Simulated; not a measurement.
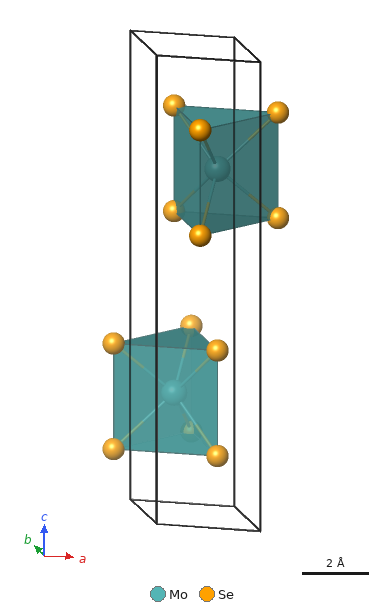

The crystal in a polyhedral representation, seen slightly off an axis. The outline marks the conventional unit cell. A few atoms beyond the faces are included.

- The formula is MoSe$_{2}$.
- Symmetry: P6_3/mmc (No. 194), primitive hexagonal lattice.
- Structure type: 2H molybdenite (MoS₂) type.
- One cell contains 2 Mo, 4 Se, 6 atoms in all.
- The polyhedra are MoSe6 trigonal prisms; they share edges.
- The Mo atoms are each bonded to six Se in a trigonal prismatic arrangement at about 2.5 Å. The Se atoms are each bonded to three Mo in a trigonal pyramidal arrangement at about 2.5 Å. Some metal-metal contacts may not be counted.
- The contacts within bonding distance build MoSe2 layers parallel to (001).

Its origin is a structure listed in the Materials Project. Earlier steps of the study may have refined or changed the cell and positions. It was the input of a calculation with the program.

Timing: a run of the PBE single point behind this (6 atoms in its input) needed 9.7 s of wall time on one thread of AMD EPYC 7R43 (Zen 3), with a peak memory of 0.51 GiB. The host was shared, and the program was a development build.
